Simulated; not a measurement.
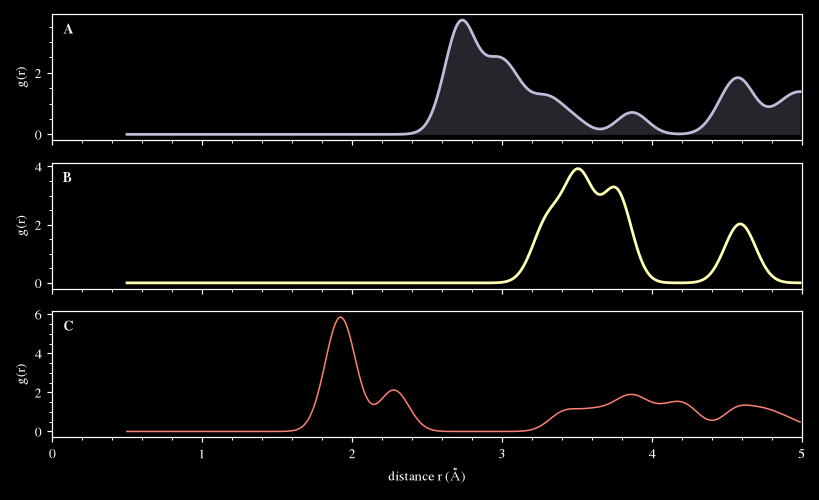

Element-resolved g(r), computed from the atomic positions of CuF2, each distance broadened by a Gaussian of σ = 0.10 Å. Basis of the simulation: the geometry relaxed in a fixed cell with DFT PBE+U+D3(BJ), scalar-relativistic, plane waves, PAW.

```
Cu F
1.0
     3.30900    0.00000    0.00000
     0.00000    4.56900    0.00000
    -2.77045    0.00000    4.59082
Cu F
2 4
Direct
  0.00000 0.00000 0.00000
  0.00000 0.50000 0.50000
  0.25422 0.30933 0.28443
  0.74578 0.80933 0.21557
  0.74578 0.69067 0.71557
  0.25422 0.19067 0.78443
```

Question: Which pair of elements belongs to which panel?

Answer: panel A is F–F (first distance 2.67 Å); panel B is Cu–Cu (first distance 3.31 Å); panel C is Cu–F (first distance 1.92–1.95 Å).

Question: Give the first two coordination shells of each pair (distances closer than 0.12 Å counted as one shell; neighbours averaged over all atoms of the first element).

Answer:
```json
{"pair": "F–F", "first shell (Å)": "2.67–2.75", "neighbours in it": "5 F per F", "second shell (Å)": "2.94–3.14", "neighbours in the second": "5"}
{"pair": "Cu–Cu", "first shell (Å)": "3.31", "neighbours in it": "2 Cu per Cu", "second shell (Å)": "3.52", "neighbours in the second": "4"}
{"pair": "Cu–F", "first shell (Å)": "1.92–1.95", "neighbours in it": "4 F per Cu", "second shell (Å)": "2.29", "neighbours in the second": "2"}
```

Time and hardware: the PBE+U+D3(BJ) relaxation behind this (6 atoms in its input) took 5.7 min of wall time on one thread (processor not recorded). The program was a development build.
